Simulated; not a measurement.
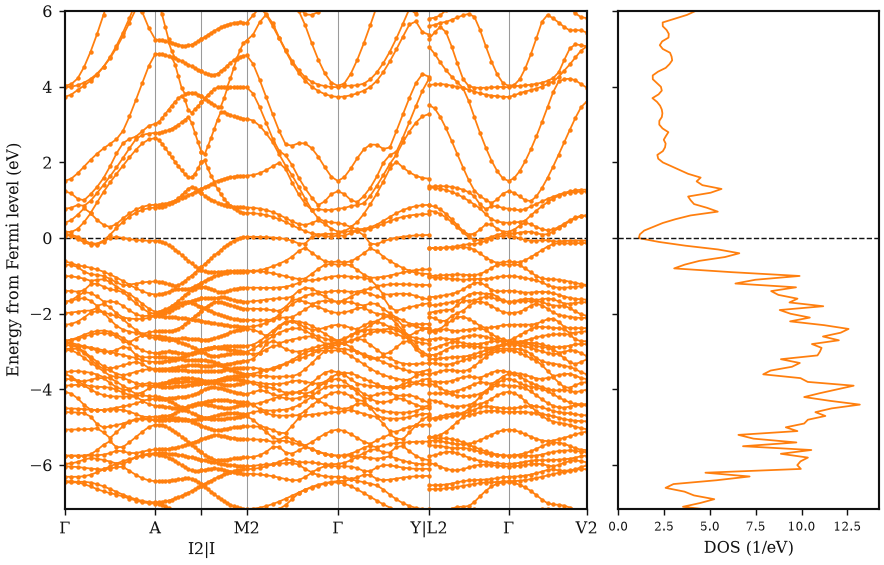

Band structure and density of states. Energies are counted from the Fermi level.

### Which of these calculations gave it?
A. GePt$_{3}$, space group C2/m, 8 atoms in the cell; PBEsol
B. YSi$_{2}$Ir$_{2}$, space group P4/nmm, 10 atoms in the cell; PBEsol
C. Ti$_{2}$Co, space group Fd-3m, 6 atoms in the cell; PBEsol

A. A metal: 2 bands cross the Fermi level along this path. The last band that the electron count would fill rises to 0.19 eV above the Fermi level between Γ and Y, leaving holes there, and the next band dips to 0.15 eV below it between Γ and A, holding electrons: an overlap of 0.34 eV, small enough to call it a semimetal. At Γ the nearest levels lie 0.62 eV below and 0.07 eV above the Fermi level.

Computed with an electronic-structure code: DFT PBEsol, scalar-relativistic, plane waves, PAW, no spin polarisation, 8×8×10 k mesh.

Spin-orbit coupling is left out, which matters for Pt.

Cost: 3 timed runs behind this (inputs of 6 to 10 atoms) needed 63 s to 2.9 min of wall time each, on 1 to 2 threads of various AMD EPYC, Arm Neoverse and Intel Xeon processors. The hosts were shared, so the times are rough. The program was a development build.
